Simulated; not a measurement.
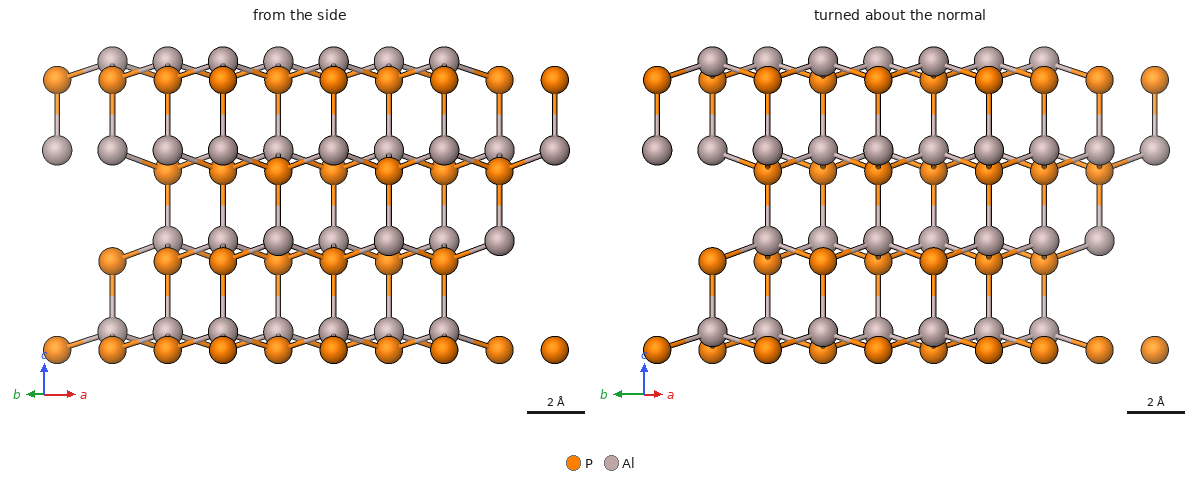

A ball-and-stick picture of a periodic slab, seen from the side and turned about the normal. The surface normal points up in side views; the vacuum is left out. 3×3 cells are drawn in the plane, with atoms at the edges repeated.

The cell holds 4 Al, 4 P. The slab was cut from bulk AlP (F-43m).

Question: With which atoms do the two faces end?

Answer: The top face ends in Al, the bottom face in P. The faces differ, so the slab can carry a dipole.

Question: Read the thickness off the scale bar.

Answer: About 10 Å from the lowest to the highest atom.

Question: What is the order of the atomic planes, starting from the top?

Answer: Eight planes: Al / P / Al / P / Al / P / Al / P.

Question: Index the surface.

Answer: (1 1 1).

The cell started as a structure based on an entry of the Crystallography Open Database, from which, or from its relaxed cell, a slab was cut. The atoms were relaxed in a fixed cell with DFT PBE, scalar-relativistic, plane waves, PAW.

Timing: the PBE relaxation behind this (8 atoms in its input) took 32 s on one thread of Intel Xeon 6975P-C (Granite Rapids), with a peak memory of 0.53 GiB. The host was shared, so the time is rough. The program was a development build.
